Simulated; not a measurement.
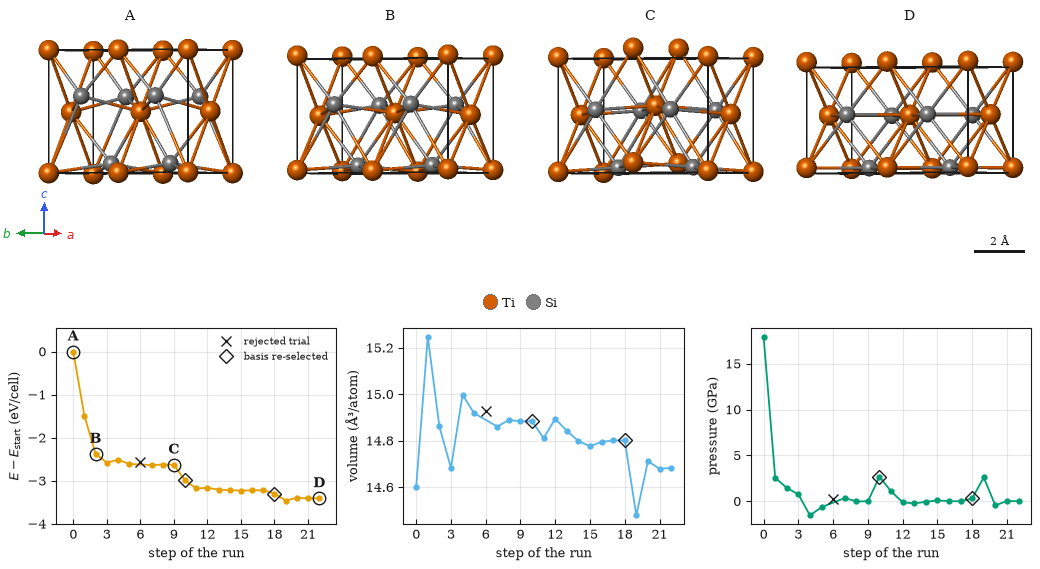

Frames of a relaxation of solid TiSi (set up in Pmm2), marked on the history of the run. Style: ball-and-stick. Shown: the cell of the calculation, from a free direction.

Case: relaxed ecut: 300 eV.

The calculation used DFT PBE, scalar-relativistic, plane waves, PAW. Set-up: plane-wave cutoff 300 eV; k-point mesh 10 × 6 × 8; occupations gaussian; smearing width 0.1 eV; no spin polarisation; cell and atoms relaxed; force threshold 0.01 eV/Å; at most 60 steps.

Q: What happens along the run?

A: The run was cut off at its time limit before the relaxation converged, so the last structure is only a point on the way. The energy falls by 3.407 eV per cell of the calculation in 19 accepted moves (22 points after the start). The largest force component goes from 3.5 to 0.00023 eV/Å. Pressure: 17.94 GPa at the start and 0.00 GPa at the end. The line search rejected the trial step at point 6 of the run, counted from 0. The SCF was repeated twice at an unchanged geometry on a basis and grid sized afresh for the cell, which shifted the energy by 0.365 eV per cell of the calculation at most. The largest moves relative to the cell, 0.34 Å, are those of Si atoms. Largest moves by element: Si 0.34 Å, Ti 0.22 Å. Cell: a 3.618 → 3.647 Å (+0.8 %), b 6.492 → 7.528 Å (+16.0 %), c 4.973 → 4.278 Å (−14.0 %). Volume +0.6 %. Near-neighbour distances that change, for instance: Si–Si 2.753 → 3.764 Å, Si–Si 3.038 → 3.764 Å, Si–Ti 3.556 → 2.849 Å, Si–Ti 3.460 → 2.849 Å. Bond angles that change, for instance: Ti–Si–Ti 151.1° → 180.0°, Ti–Si–Ti 78.7° → 61.7°, Ti–Si–Ti 73.8° → 61.7°. The space group (tolerance 0.01 Å) goes from Pmm2 (No. 25) to Cmmm (No. 65). Energy changes below include the shifts from bases selected anew. From step 0 to 2: Si atoms move most (0.25 Å), volume +1.8 %, energy −2.376 eV per cell of the calculation. From step 2 to 9: a Ti atom moves most (0.33 Å), volume +0.1 %, energy −0.251 eV per cell of the calculation. From step 9 to 22: Ti atoms move most (0.17 Å), volume −1.3 %, energy −0.780 eV per cell of the calculation.

```tsv
step	E − E(0), meV/atom	largest force component, eV/Å	pressure, GPa	volume, Å³/atom	note
0	0.00	3.4573	17.94	14.601	
1	-186.68	1.7989	2.55	15.247	
2	-297.03	0.5758	1.45	14.861	
3	-322.56	0.2971	0.75	14.682	
4	-313.88	0.0400	-1.54	14.997	
5	-326.16	0.0457	-0.64	14.918	
6	-320.85	0.1060	0.19	14.926	rejected
7	-329.40	0.0174	0.35	14.861	
8	-328.19	0.0050	-0.01	14.889	
9	-328.45	0.0005	-0.01	14.883	
10	-374.12	0.0155	2.68	14.883	same geometry, new basis
11	-397.21	0.1189	1.07	14.810	
12	-395.63	0.0771	-0.11	14.895	
13	-400.38	0.0226	-0.24	14.842	
14	-402.58	0.0164	-0.06	14.799	
15	-403.59	0.0070	0.09	14.776	
16	-402.83	0.0032	0.01	14.795	
17	-402.53	0.0003	-0.01	14.801	
18	-412.03	0.0003	0.31	14.801	same geometry, new basis
19	-432.30	0.0856	2.59	14.478	
20	-424.62	0.0045	-0.46	14.711	
21	-426.08	0.0009	0.03	14.679	
22	-425.93	0.0002	0.00	14.683
```

Limits of the set-up: the cutoff lies below the recommended one.

Time and hardware: the PBE cell relaxation behind this (8 atoms in its input) was stopped at its time limit after 7.5 min of wall time on 2 threads of Intel Xeon at 2.7 GHz, with a peak memory of 0.59 GiB. The command was `dft run input.yaml --threads 2 --pin off --max-ram 5120MiB --backend cpu --events-out ev --progress --plain --runs-dir out`. The host was shared, and the program was a development build.
